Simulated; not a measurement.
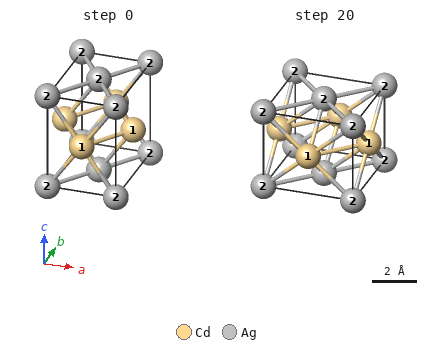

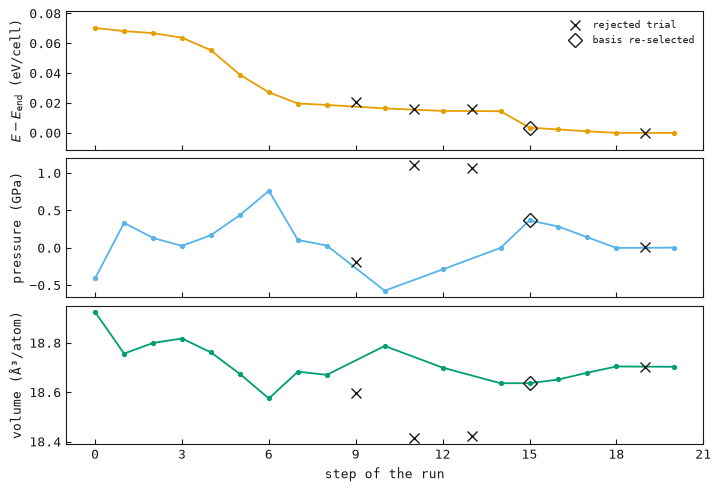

First and last geometry of a relaxation of solid CdAg (set up in Cmmm), with the history of the run. A ball-and-stick model of the conventional cell (2 times the calculation's cell), seen from a free direction. Lengths and directions refer to the drawn axes.

Level of theory: DFT r2SCAN, scalar-relativistic, plane waves, PAW.

Input file:
```yaml
crystal:
  lattice:
    - [1.6806216, -2.39927887, 0.0]
    - [1.6806216, 2.39927887, 0.0]
    - [0.0, 0.0, 4.69335226]
  atoms:
    - { symbol: Cd, position: [0.5, 0.5, 0.5] }
    - { symbol: Ag, position: [0.0, 0.0, 0.0] }
basis:
  ecutwfc: 500
kpoints:
  mp_grid: { grid: [16, 16, 10] }
hamiltonian:
  xc: r2scan
scf:
  occupations: { method: gaussian, width: 0.1 }
output:
  forces: true
  stress: true
  eigenvalues: true
relax:
  adjacent_minimum: "off"
  f_tol: 0.005
  max_steps: 80
  cell: { stress_tol: 0.05 }
```

Q: Read the history and describe the run.

A: The run was cut off at its time limit before it had confirmed the relaxation, so the last structure need not be the relaxed one. No atom moves by more than 0.005 Å relative to the cell. The volume changes by −1.2 %, with a 3.361 → 4.397 Å (+30.8 %), b 4.799 → 4.399 Å (−8.3 %), c 4.693 → 3.867 Å (−17.6 %). Near-neighbour distances that change, for instance: Cd1–Ag2 3.356 → 2.929 Å, Cd1–Cd1 2.929 → 3.110 Å, Ag2–Ag2 2.929 → 3.110 Å, Cd1–Ag2 (another image) 2.886 → 2.928 Å. The space group (tolerance 0.01 Å) goes from Cmmm (No. 65) to P4/mmm (No. 123). The energy falls by 70.3 meV per cell of the calculation in 15 accepted moves (20 points after the start). All forces vanish by symmetry, so only the cell relaxes. The pressure goes from −0.41 to 0.00 GPa. The line search rejected the trial steps at points 9, 11, 13, 19 of the run, counted from 0. At 1 point the geometry stayed and the basis and grid were re-selected for the new cell (energy shift of 11.0 meV per cell of the calculation at most each time). The run took roughly 12 core-minutes on a shared host.
